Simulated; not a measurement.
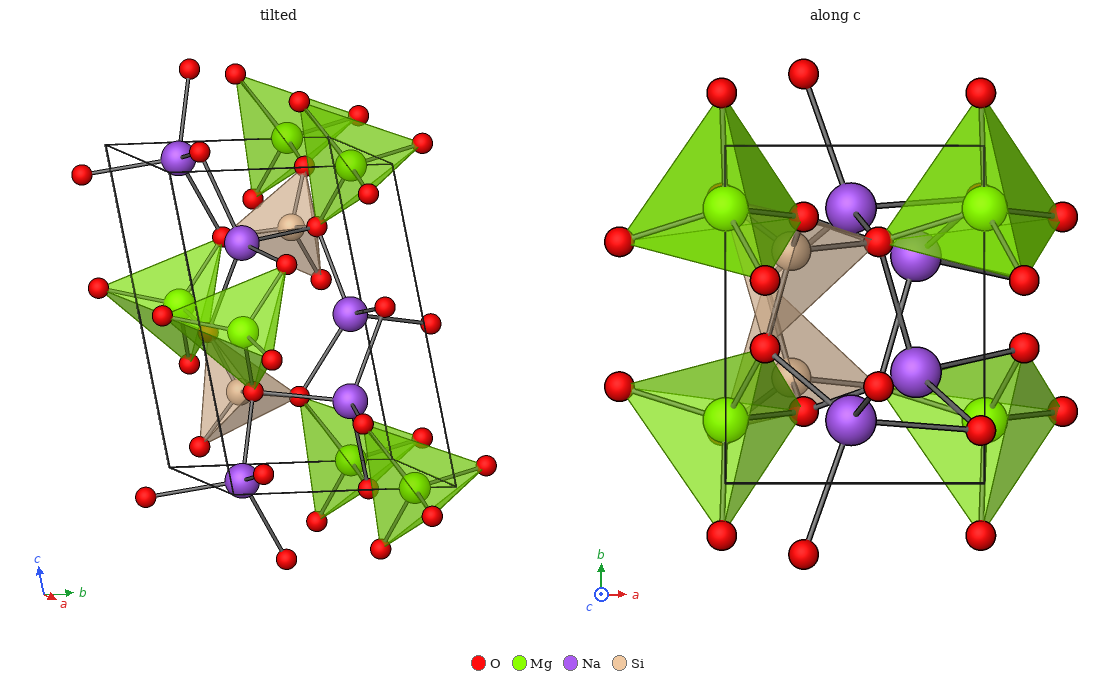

Crystal structure, polyhedral style, seen slightly off an axis and along the c axis. Thin lines show the conventional unit cell, with boundary atoms drawn in all their periodic places. A few atoms beyond the faces are included. Cell: a = 5.28 Å, b = 5.50 Å, c = 8.79 Å, α = 90.00°, β = 126.84°, γ = 90.00°.

The model is a structure as deposited in the Crystallography Open Database, scaled to 101.0 % of the listed volume; its atoms and cell weren't optimised. A calculation with the program used it as input.

Q: Characterise what is shown.

A: It has the composition Na$_{2}$MgSiO$_{4}$. The atoms follow space group Pc (No. 7); the Bravais lattice is primitive monoclinic. In the cell are 4 Na, 2 Mg, 2 Si, 8 O, which makes 2 formula units. Within bonding distance, the neighbour counts come to Na 4, Mg 4, Si 4 and O 4.

Run with an electronic-structure code, DFT, PAW plane waves, LDA and these settings: an energy cutoff of 420 eV, k-points about 0.24 Å⁻¹ apart, Fermi-Dirac smearing of 0.1 eV, no spin polarisation.

Q: Classify it as metallic or gapped, with the value.

A: An insulator at this level, with a gap of 3.70 eV on the k-mesh.

Q: How are the electrons shared out in a Bader analysis?

A: Na +0.85 e; Mg +1.70 e; Si +3.20 e; O -1.65 e.

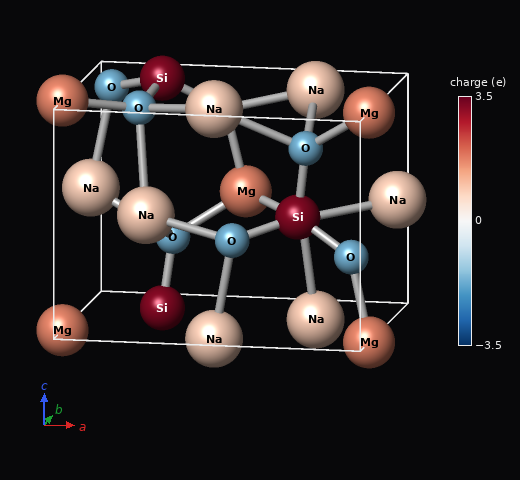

The atoms coloured by those charges. The run's cell of 16 atoms is drawn, so axes and origin can differ from the first picture.

Q: Is the structure relaxed at this level of theory?

A: No. The largest force is 0.23 eV/Å, on O. The pressure is -3.6 GPa, so the cell would contract.

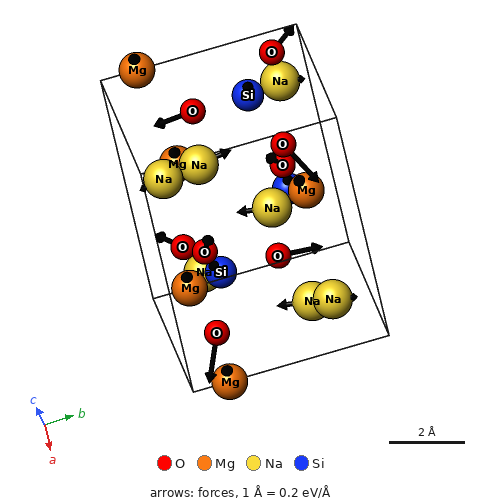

The forces as arrows. The run's cell of 16 atoms is drawn, so axes and origin can differ from the first picture.

Time and hardware: the run behind this (16 atoms in its input) took 3.3 min (wall time) on one thread (processor not recorded). The program was a development build.
